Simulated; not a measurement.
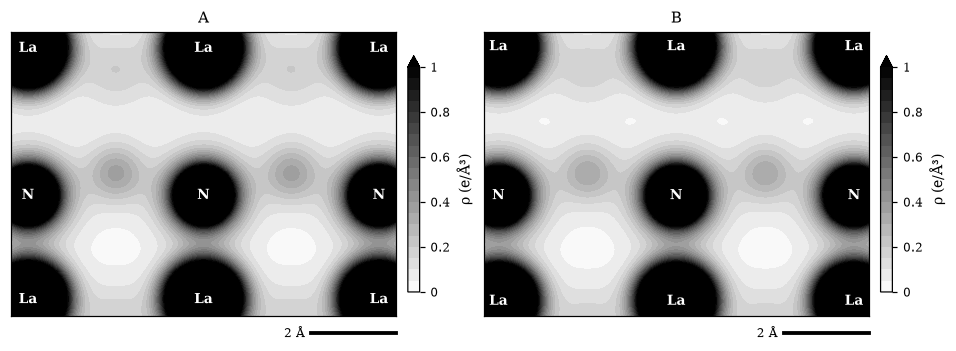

LaN. The valence pseudo-density of two cells that differ in size, on the (010) plane of each (indices in the axes of the calculation cell), at one length scale and on one colour scale: B has 22.8 Å³ an atom and A 21.9.

Space group P6₃mc; a cell that goes back to a database of computed crystals (as listed there, or changed since), not necessarily the ambient phase.

Theory: Kohn-Sham DFT of a periodic cell, LDA, built-in PAW.

Core electrons are frozen (PAW), and the valence fields are smoothed inside the atomic spheres.

What changes from the larger cell to the smaller?

Answer. From the larger cell to the smaller, one La–N contact goes from 2.49 to 2.46 Å, and the density at its midpoint from 0.42 to 0.45 e/Å³; the pressure goes from −8 to −4.6 GPa.

Run times: of two timed runs behind this (LDA single point; inputs of 4 atoms), the shorter took 4.4 s of wall time and the longer 5.2 s, on 2 threads of Arm Neoverse V1. The hosts were shared, and the program was a development build.
